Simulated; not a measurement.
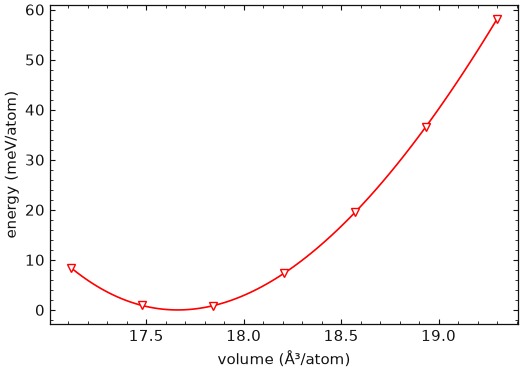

The figure shows the energy against volume.

Computed with an electronic-structure code: all-electron LAPW DFT, no spin polarisation; energies at scaled volumes of the given cell, shape and fractions fixed, counted from the fit's minimum, third-order Birch-Murnaghan fit. Level: r2SCAN.

> For which of these solids was it computed?
A. RbAu, Pm-3m (No. 221)
B. Au, Im-3m (No. 229)
C. Zr, P6_3/mmc (No. 194)

B, Au: energy from 0.84 meV/atom to 58.06 meV/atom, V0 17.66 Å³/atom, B0 149 GPa. The others give: RbAu, energy from 0.00 meV/atom to 6.61 meV/atom, V0 34.36 Å³/atom, B0 16 GPa; Zr, energy from 0.55 meV/atom to 36.42 meV/atom, V0 23.49 Å³/atom, B0 96.5 GPa.

For Au, limits of the calculation: spin-orbit coupling left out, heavy elements.

For RbAu, limits of the calculation: spin-orbit coupling left out, heavy elements.

For Zr, limits of the calculation: the atomic fractions, and in a volume scan the shape, are frozen while scaling, which makes layered, chain and framework solids too stiff.

Cost: 3 timed runs behind this (r2SCAN equation of state) took 57 to 76 s of wall time each, on one thread of various AMD EPYC, Arm Neoverse and Intel Xeon processors. The hosts were shared, so the times are rough. The program was a development build.
